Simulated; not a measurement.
System: Eu₂BBrN₂ (amorphous cell), 18 atoms in the cell.

```cif
data_structure
_symmetry_space_group_name_H-M 'P 1'
_symmetry_Int_Tables_number 1
_cell_length_a 7.2532
_cell_length_b 7.2532
_cell_length_c 7.2532
_cell_angle_alpha 90.000
_cell_angle_beta 90.000
_cell_angle_gamma 90.000
_cell_volume 381.58
loop_
_atom_site_label
_atom_site_type_symbol
_atom_site_fract_x
_atom_site_fract_y
_atom_site_fract_z
_atom_site_occupancy
B1 B 0.15442 0.17944 0.28491 1
B2 B 0.06063 0.81915 0.89148 1
B3 B 0.06398 0.84614 0.40549 1
Br1 Br 0.50982 0.74470 0.39777 1
Br2 Br 0.79506 0.39258 0.60929 1
Br3 Br 0.66971 0.32783 0.12728 1
Eu1 Eu 0.72657 0.93744 0.10115 1
Eu2 Eu 0.47540 0.54116 0.85365 1
Eu3 Eu 0.30604 0.99870 0.70441 1
Eu4 Eu 0.16909 0.50308 0.50306 1
Eu5 Eu 0.05190 0.35272 0.92784 1
Eu6 Eu 0.78368 0.97347 0.63723 1
N1 N 0.58297 0.87884 0.84185 1
N2 N 0.15569 0.66556 0.85261 1
N3 N 0.19227 0.34311 0.22406 1
N4 N 0.29359 0.31020 0.72865 1
N5 N 0.10064 0.01567 0.35999 1
N6 N 0.99025 0.99233 0.90324 1
```

DFT PBEsol, scalar-relativistic, plane waves, PAW, spin-polarised, 2×2×2 k mesh, 420 eV cutoff, Gaussian smearing of 0.05 eV.

What Bader charges does it give?

The Bader charges are B from +0.57 to +2.05 e, Eu from +1.44 to +1.59 e, Br −0.74 e and N from −2.27 to −1.59 e. Summed over the cell, Eu gives up most (9.1 e) and N takes most (11.5 e). The charges of the B atoms differ by up to 1.48 e, so they sit on unlike sites.

The run may have settled in a state above the lowest, so this need not be the ground state. The atoms aren't at rest in this cell (largest force 0.6 eV/Å), so the relaxed material can differ. Spin-orbit coupling is left out, which matters for Eu.

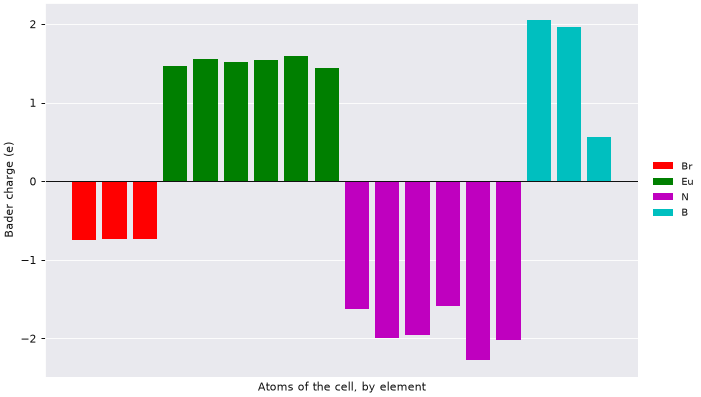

Bader charges of the atoms (positive: electrons lost).

Run time: the PBEsol single point behind this (18 atoms in its input) took 65 s of wall time on 8 threads of Arm Neoverse V1, with a peak memory of 2.9 GiB. Launch command: `dft run input.yaml --threads 8 --pin off --max-ram 14336MiB --backend cpu --events-out ev --progress --plain --runs-dir out`. The host was shared, so the time is rough. The program was a development build.
